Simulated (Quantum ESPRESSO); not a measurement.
**Projected density-of-states run of Hf (part 4 of 4)**

Continued. System: Hf (P-1, 2 atoms in the cell). Method: Kohn-Sham DFT of a periodic cell, PBE with D3(BJ) two-body, spin-orbit coupling, PseudoDojo 0.4 FR PBE standard (Quantum ESPRESSO 7.5); cutoff 789.13 eV, 4×4×2 k-mesh, cold smearing of 0.1 eV, non-collinear spins. The structure derives from an entry of the Crystallography Open Database.

Geometry of the input (Å; fractional positions):
```
3.1717  0.0113  -0.0002
-1.5760  2.7524  -0.0092
-0.0002  -0.0170  5.1170
Hf 0.6667  0.3333  0.7500
Hf 0.3333  0.6667  0.2500
```

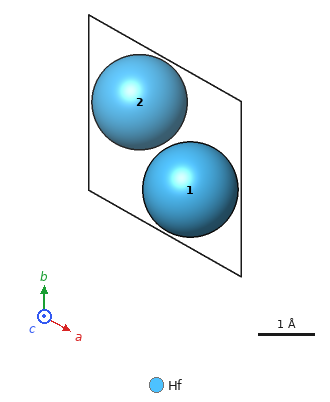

Figure 1. The input geometry (spheres-only view of the cell of the calculation, along the c axis; atoms are numbered from 1 in the order of the input).

File projwfc.out, continued
```
     state #   1: atom   1 (Hf1), wfc  1 (l=0 j=0.5 m_j=-0.5)
     state #   2: atom   1 (Hf1), wfc  1 (l=0 j=0.5 m_j= 0.5)
     state #   3: atom   1 (Hf1), wfc  2 (l=1 j=1.5 m_j=-1.5)
     state #   4: atom   1 (Hf1), wfc  2 (l=1 j=1.5 m_j=-0.5)
     state #   5: atom   1 (Hf1), wfc  2 (l=1 j=1.5 m_j= 0.5)
     state #   6: atom   1 (Hf1), wfc  2 (l=1 j=1.5 m_j= 1.5)
     state #   7: atom   1 (Hf1), wfc  3 (l=1 j=0.5 m_j=-0.5)
     state #   8: atom   1 (Hf1), wfc  3 (l=1 j=0.5 m_j= 0.5)
     state #   9: atom   1 (Hf1), wfc  4 (l=2 j=2.5 m_j=-2.5)
     state #  10: atom   1 (Hf1), wfc  4 (l=2 j=2.5 m_j=-1.5)
     state #  11: atom   1 (Hf1), wfc  4 (l=2 j=2.5 m_j=-0.5)
     state #  12: atom   1 (Hf1), wfc  4 (l=2 j=2.5 m_j= 0.5)
     state #  13: atom   1 (Hf1), wfc  4 (l=2 j=2.5 m_j= 1.5)
     state #  14: atom   1 (Hf1), wfc  4 (l=2 j=2.5 m_j= 2.5)
     state #  15: atom   1 (Hf1), wfc  5 (l=2 j=1.5 m_j=-1.5)
     state #  16: atom   1 (Hf1), wfc  5 (l=2 j=1.5 m_j=-0.5)
     state #  17: atom   1 (Hf1), wfc  5 (l=2 j=1.5 m_j= 0.5)
     state #  18: atom   1 (Hf1), wfc  5 (l=2 j=1.5 m_j= 1.5)
     state #  19: atom   1 (Hf1), wfc  6 (l=0 j=0.5 m_j=-0.5)
     state #  20: atom   1 (Hf1), wfc  6 (l=0 j=0.5 m_j= 0.5)
     state #  21: atom   2 (Hf2), wfc  1 (l=0 j=0.5 m_j=-0.5)
     state #  22: atom   2 (Hf2), wfc  1 (l=0 j=0.5 m_j= 0.5)
     state #  23: atom   2 (Hf2), wfc  2 (l=1 j=1.5 m_j=-1.5)
     state #  24: atom   2 (Hf2), wfc  2 (l=1 j=1.5 m_j=-0.5)
     state #  25: atom   2 (Hf2), wfc  2 (l=1 j=1.5 m_j= 0.5)
     state #  26: atom   2 (Hf2), wfc  2 (l=1 j=1.5 m_j= 1.5)
     state #  27: atom   2 (Hf2), wfc  3 (l=1 j=0.5 m_j=-0.5)
     state #  28: atom   2 (Hf2), wfc  3 (l=1 j=0.5 m_j= 0.5)
     state #  29: atom   2 (Hf2), wfc  4 (l=2 j=2.5 m_j=-2.5)
     state #  30: atom   2 (Hf2), wfc  4 (l=2 j=2.5 m_j=-1.5)
     state #  31: atom   2 (Hf2), wfc  4 (l=2 j=2.5 m_j=-0.5)
     state #  32: atom   2 (Hf2), wfc  4 (l=2 j=2.5 m_j= 0.5)
     state #  33: atom   2 (Hf2), wfc  4 (l=2 j=2.5 m_j= 1.5)
     state #  34: atom   2 (Hf2), wfc  4 (l=2 j=2.5 m_j= 2.5)
     state #  35: atom   2 (Hf2), wfc  5 (l=2 j=1.5 m_j=-1.5)
     state #  36: atom   2 (Hf2), wfc  5 (l=2 j=1.5 m_j=-0.5)
     state #  37: atom   2 (Hf2), wfc  5 (l=2 j=1.5 m_j= 0.5)
     state #  38: atom   2 (Hf2), wfc  5 (l=2 j=1.5 m_j= 1.5)
     state #  39: atom   2 (Hf2), wfc  6 (l=0 j=0.5 m_j=-0.5)
     state #  40: atom   2 (Hf2), wfc  6 (l=0 j=0.5 m_j= 0.5)

[... projections at each k point ...]
Lowdin Charges:

     Atom #   1: total charge =  11.9124, s =  2.7996,
     Atom #   1: total charge =  11.9124, p =  5.9772,
     Atom #   1: total charge =  11.9124, d =  3.1356,
     Atom #   2: total charge =  11.9124, s =  2.7996,
     Atom #   2: total charge =  11.9124, p =  5.9772,
     Atom #   2: total charge =  11.9124, d =  3.1355,
     Spilling Parameter:   0.0073

=------------------------------------------------------------------------------=
   JOB DONE.
=------------------------------------------------------------------------------=
```

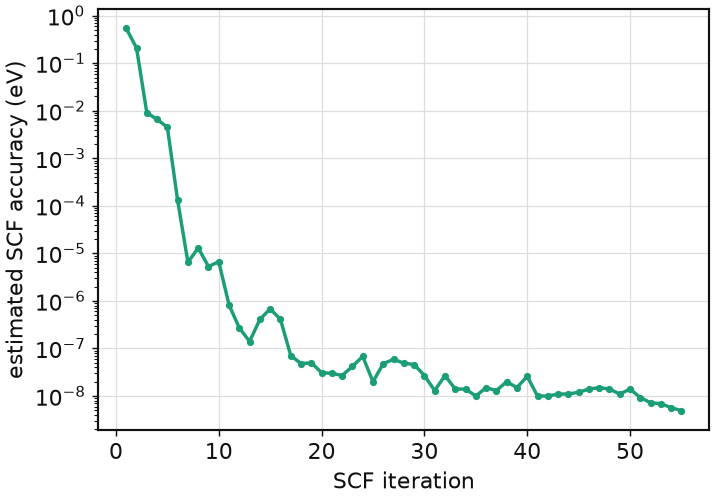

Figure 2. Convergence of the self-consistent field: estimated SCF accuracy against the iteration. The field takes 55 iterations in all.

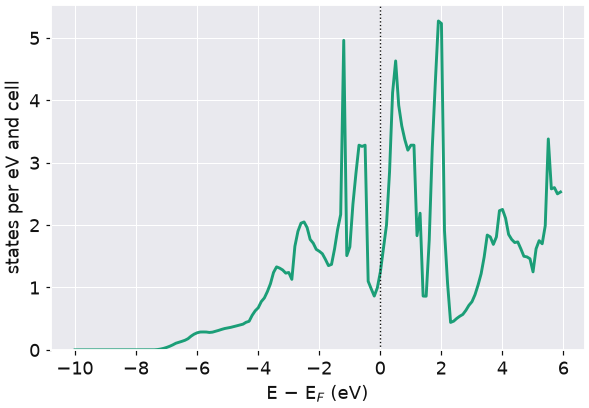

Figure 3. Density of states from the levels on the mesh of the run, whose fine structure reflects that mesh, with energies from the Fermi level of the run. At the top of the window the curve may fall because the computed bands end.

Key numbers

```tsv
quantity	value
outcome	converged
space group (tolerance 0.01 Å)	P-1 (2)
electrons treated	24
free energy	−3077.6679 eV
Fermi energy	14.492 eV
gap on the k-point mesh	none (metallic)
net moment of the cell	0.00 μB
integrated absolute moment	0.00 μB
pressure	−3.01 GPa
largest force (length of the vector)	0.011 eV/Å
wall time	16 min
peak memory	0.37 GiB
```

Points of doubt noted for this run: coarse mesh. The k-point mesh may be coarse for a cell of this size, so the results may not be converged.
